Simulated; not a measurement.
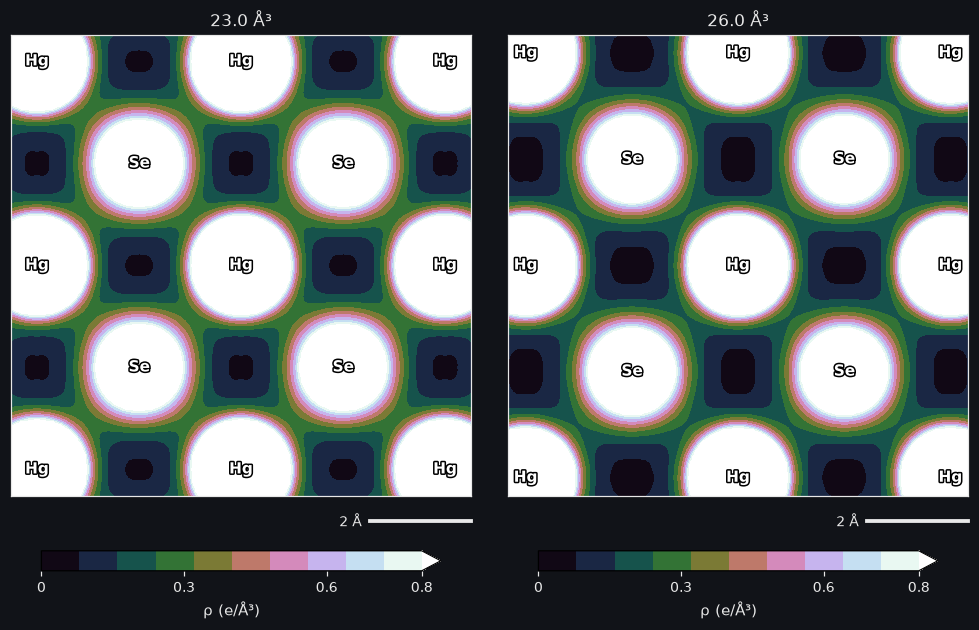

HgSe. The valence electron density of cells scaled evenly to different volumes (given per atom above each panel), on the (011) plane of each (indices in the axes of the cell below), at one length scale and on one colour scale.

A structure from a database of computed crystals, not necessarily the ambient phase.

Theory: Kohn-Sham DFT of a periodic cell, PBE0, built-in PAW.

The density is the valence pseudo-density of a PAW calculation; it isn't the true density close to the nuclei.

The largest cell:

```cif
data_structure
_symmetry_space_group_name_H-M 'P 1'
_symmetry_Int_Tables_number 1
_cell_length_a 4.1883
_cell_length_b 4.1883
_cell_length_c 4.1883
_cell_angle_alpha 60.000
_cell_angle_beta 60.000
_cell_angle_gamma 60.000
_cell_volume 51.95
loop_
_atom_site_label
_atom_site_type_symbol
_atom_site_fract_x
_atom_site_fract_y
_atom_site_fract_z
_atom_site_occupancy
Hg1 Hg 0.00000 0.00000 0.00000 1
Se1 Se 0.50000 0.50000 0.50000 1
```

| volume (Å³/atom) | Hg–Se contact in the plane (Å) | ρ at its midpoint (e/Å³) | pressure (GPa) | 
| --- | --- | --- | --- |
| 23.04 | 2.845 | 0.289 | 2.2 | 
| 25.00 | 2.924 | ? | ? | 
| 25.98 | 2.962 | 0.236 | −4.9 | 

**Estimate the missing row, and compare with the calculation.**

Over the known rows ln ρ falls by 1.73 per Å of Hg–Se distance (the line through the two), which gives 0.252 e/Å³ at 2.924 Å; the calculation gives 0.252 e/Å³. For the pressure, a straight line in volume between the neighbouring rows gives −2.5 GPa; the calculation gives −3.1, lower because pressure rises ever faster on compression.

Timing: 3 timed runs behind this (PBE0 single point; inputs of 2 atoms) took 10 to 11 s of wall time each, on 2 threads of Arm Neoverse V1. Launch command: `dft run input.yaml --threads 2 --pin off --max-ram 5632MiB --backend cpu --events-out ev --progress --plain --runs-dir out`. The hosts were shared, and the program was a development build.
